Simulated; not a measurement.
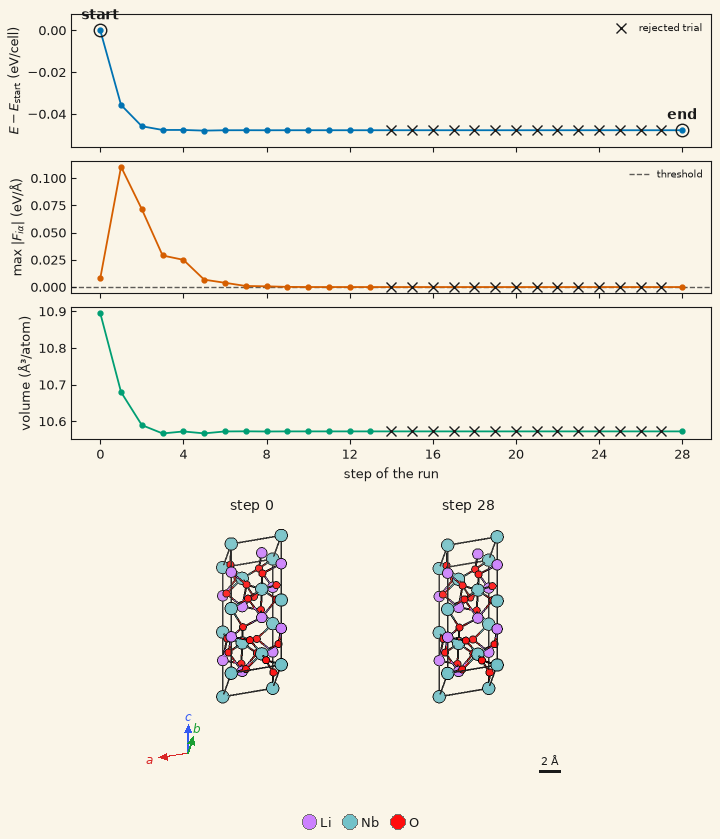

First and last geometry of a relaxation of solid LiNbO₃ (set up in R3c), with the history of the run. Style: ball-and-stick. Shown: the conventional cell (3 times the calculation's cell), from a free direction. Lengths and directions refer to the drawn axes.

Level of theory: DFT PBE+D3(BJ), scalar-relativistic, plane waves, PAW; settings changed.

Input file:
```yaml
crystal:
  lattice:
    - [2.5947505979, 1.4980799562, 4.6714899528]
    - [-2.5947505979, 1.4980799562, 4.6714899528]
    - [0.0, -2.9961599123, 4.6714899528]
  atoms:
    - { symbol: Li, position: [0.2816011198, 0.2816011198, 0.2816011198] }
    - { symbol: Li, position: [0.7816011198, 0.7816011198, 0.7816011198] }
    - { symbol: Nb, position: [0.0004547361, 0.0004547361, 0.0004547361] }
    - { symbol: Nb, position: [0.5004547361, 0.5004547361, 0.5004547361] }
    - { symbol: O, position: [0.1104440279, 0.3581697208, 0.7211453954] }
    - { symbol: O, position: [0.7211453954, 0.1104440279, 0.3581697208] }
    - { symbol: O, position: [0.3581697208, 0.7211453954, 0.1104440279] }
    - { symbol: O, position: [0.2211453954, 0.8581697208, 0.6104440279] }
    - { symbol: O, position: [0.8581697208, 0.6104440279, 0.2211453954] }
    - { symbol: O, position: [0.6104440279, 0.2211453954, 0.8581697208] }
basis:
  ecutwfc: 420
kpoints:
  mp_grid: { grid: [6, 6, 6] }
hamiltonian:
  xc: pbe
  dispersion: d3bj
scf:
  occupations: { method: gaussian, width: 0.02 }
  max_iter: 50
output:
  forces: true
  eigenvalues: true
  stress: true
relax:
  adjacent_minimum: "off"
  f_tol: 1.0e-09
  max_steps: 30
  cell: { stress_tol: 0.05 }
```

Run as
```bash
dft run input.yaml --threads 2 --pin off --max-ram 5120MiB --backend cpu --events-out ev --progress --plain --runs-dir out
```

> Read the history and describe the run.

The relaxation stopped without meeting its thresholds, so the last structure isn't shown to be converged. The input was poor on purpose: a force tolerance that can't be met. The largest moves relative to the cell, 0.029 Å, are those of O5, O6, O7, O8, O9 and O10. O10 goes along [−2 −3 0]. Largest moves by element: O 0.029 Å, Nb 0.004 Å, Li 0.001 Å. Cell: a = b 5.190 → 5.134 Å (−1.1 %), c 14.014 → 13.895 Å (−0.8 %). Volume −3.0 %. Among the contacts that change: Li1–O10 2.082 → 2.035 Å, Nb3–O10 2.159 → 2.138 Å, Li1–O5 2.267 → 2.248 Å. The space group stays R3c (No. 161). After 14 accepted moves (28 points after the start) the energy has fallen by 47.7 meV per cell of the calculation. The largest force component goes from 0.008 to under 0.0001 eV/Å. Pressure: −3.35 GPa at the start and 0.00 GPa at the end. The line search rejected the trial steps at points 14, 15, 16, 17, 18, 19, 20, 21 and more of the run, counted from 0.

```csv
step,"E − E(0), meV/atom","largest force component, eV/Å","pressure, GPa","volume, Å³/atom",note
0,0.00,0.0080,-3.35,10.895,
1,-3.57,0.1105,-0.29,10.680,
2,-4.58,0.0715,0.28,10.590,
3,-4.76,0.0290,0.07,10.567,
4,-4.76,0.0250,-0.01,10.572,
5,-4.79,0.0068,0.10,10.567,
6,-4.77,0.0039,0.01,10.572,
7,-4.77,0.0010,0.00,10.573,
8,-4.78,0.0007,0.01,10.572,
9,-4.77,0.0002,0.00,10.573,
10,-4.77,0.0000,0.00,10.573,
11,-4.77,0.0000,0.00,10.573,
12,-4.77,0.0000,0.00,10.573,
13,-4.77,0.0000,0.00,10.573,
14,-4.77,0.0000,0.00,10.573,rejected
15,-4.77,0.0000,0.00,10.573,rejected
16,-4.77,0.0000,0.00,10.573,rejected
17,-4.77,0.0000,0.00,10.573,rejected
18,-4.77,0.0000,0.00,10.573,rejected
19,-4.77,0.0000,0.00,10.573,rejected
20,-4.77,0.0000,0.00,10.573,rejected
21,-4.77,0.0000,0.00,10.573,rejected
22,-4.77,0.0000,0.00,10.573,rejected
23,-4.77,0.0000,0.00,10.573,rejected
24,-4.77,0.0000,0.00,10.573,rejected
25,-4.77,0.0000,0.00,10.573,rejected
26,-4.77,0.0000,0.00,10.573,rejected
27,-4.77,0.0000,0.00,10.573,rejected
28,-4.77,0.0000,0.00,10.573,
```

Cost: the run behind this (10 atoms in its input) lasted 79 s of wall time on 2 threads of Intel Xeon 6975P-C (Granite Rapids), with a peak memory of 0.5 GiB. The host was shared with other jobs. The program was a development build.
